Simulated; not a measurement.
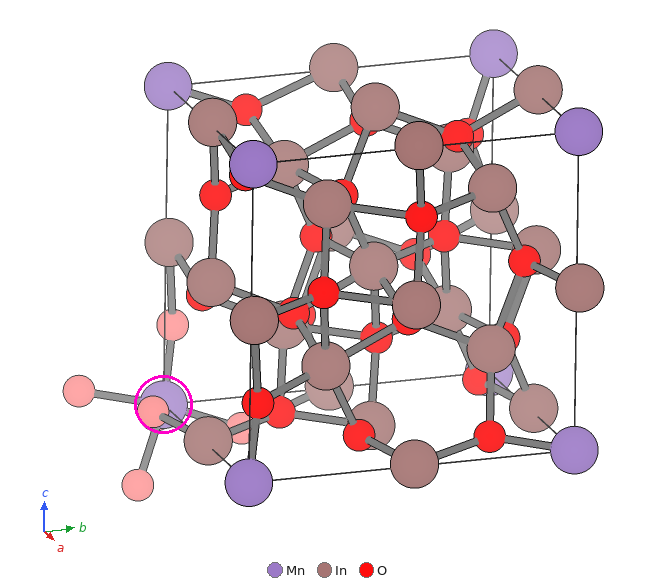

View slightly off an axis, drawn as a ball-and-stick model. One simulation cell is outlined, and atoms on its boundary appear in each equivalent place. The neighbours of the ringed atom that lie outside the box are added in fainter colours.

The box has a = 7.97 Å, b = 7.97 Å, c = 7.97 Å, α = 87.00°, β = 87.00°, γ = 87.00°.

The composition is MnIn₁₅O₂₄.

What is the coordination of In?

Six O at about 2.1 to 2.4 Å. Some metal-metal contacts may not be counted.

How do the bonded atoms link up through the crystal?

The bonds build a three-dimensional framework.

The starting point was a structure as deposited in the Crystallography Open Database, repeated into a supercell with a point defect put in. The atoms were relaxed in a fixed cell with DFT, PBE, plane-wave PAW, scalar-relativistic.

At this level of theory the run's own cell isn't at rest (compressed, at 6 GPa), so its distances can differ from those at equilibrium, the more so the softer the solid.

Timing: the run behind this (40 atoms in its input) took 40 min of wall time on 4 threads of Arm Neoverse V1, with a peak memory of 4.3 GiB. The host was shared with other jobs. The program was a development build.
